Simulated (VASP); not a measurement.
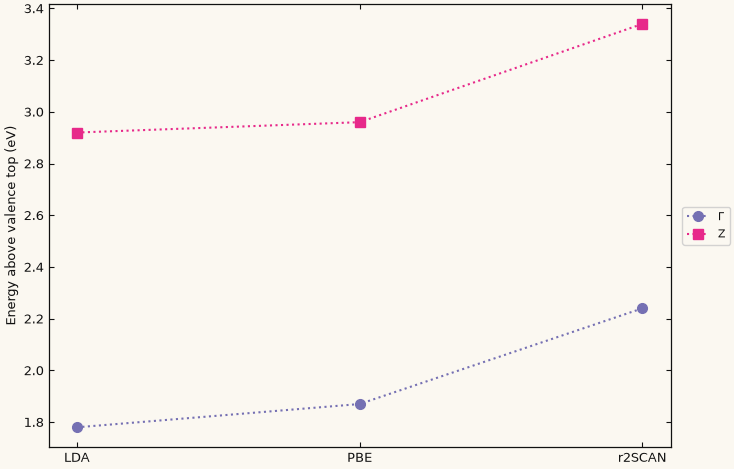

Lowest conduction level at each named k point, counted from the valence-band top at Γ, by several methods on one cell of rutile TiO₂, space group P4_2/mnm (No. 136), 6 atoms in the cell; a = 4.592 Å, c = 2.957 Å (tetragonal axes). All runs are without spin-orbit coupling and carry no moments. The cell is at 6 GPa in PBE.

| method | program | Γ (eV) | Z (eV) |
| --- | --- | --- | --- |
| LDA | VASP | 1.78 | 2.92 |
| PBE | VASP | 1.87 | 2.96 |
| r2SCAN | VASP | 2.24 | 3.34 |

> Estimate the HSE06 values. It was run as: HSE06, VASP PAW PBE potentials, release 64 (Ti_sv, O), 4×4×6 k mesh, 520 eV cutoff, Fermi-Dirac smearing of 0.02 eV (VASP 6.6.1).

Exact exchange opens the gap over the semilocal values shown, the highest of which is 2.24 eV (r2SCAN) at Γ. HSE06 gives 3.39 eV at Γ and 4.56 eV at Z, which is +1.52 eV from PBE at Γ.

> Does HSE06 shift these levels rigidly from PBE?

The shifts are +1.52 eV at Γ and +1.60 eV at Z: a spread of 0.08 eV on a mean of 1.56 eV, so one shift describes them well.

> How do the methods rank at Γ?

From low to high: LDA 1.78, PBE 1.87, r2SCAN 2.24, HSE06 3.39 eV.

Settings. LDA: VASP PAW LDA potentials, release 64 (Ti_sv, O), 5×5×8 k mesh, 520 eV cutoff, Fermi-Dirac smearing of 0.02 eV (VASP 6.6.1). PBE: VASP PAW PBE potentials, release 64 (Ti_sv, O), 5×5×8 k mesh, 520 eV cutoff, Fermi-Dirac smearing of 0.02 eV (VASP). r2SCAN: VASP PAW PBE potentials, release 64 (Ti_sv, O), 5×5×8 k mesh, 520 eV cutoff, Fermi-Dirac smearing of 0.02 eV (VASP 6.6.1).

These are four of the 5 methods that were run on this cell. LDA, GGA and most meta-GGA functionals understate gaps. r2SCAN and HSE06: the PAW data sets were made with another functional. HSE06: the k mesh is thin for exact exchange.

Wall times with 6 atoms in the input: LDA single point, 19 s; PBE single point, 22 s; r2SCAN single point, 54 s; HSE06 single point, 21 min. They ran on 4 MPI ranks of Intel Xeon Platinum 8488C (Sapphire Rapids). Launch command: `mpirun -np 4 vasp_std > vasp.out`. The times give a sense of scale, and aren't a controlled comparison. The hosts were shared, so the times are rough.
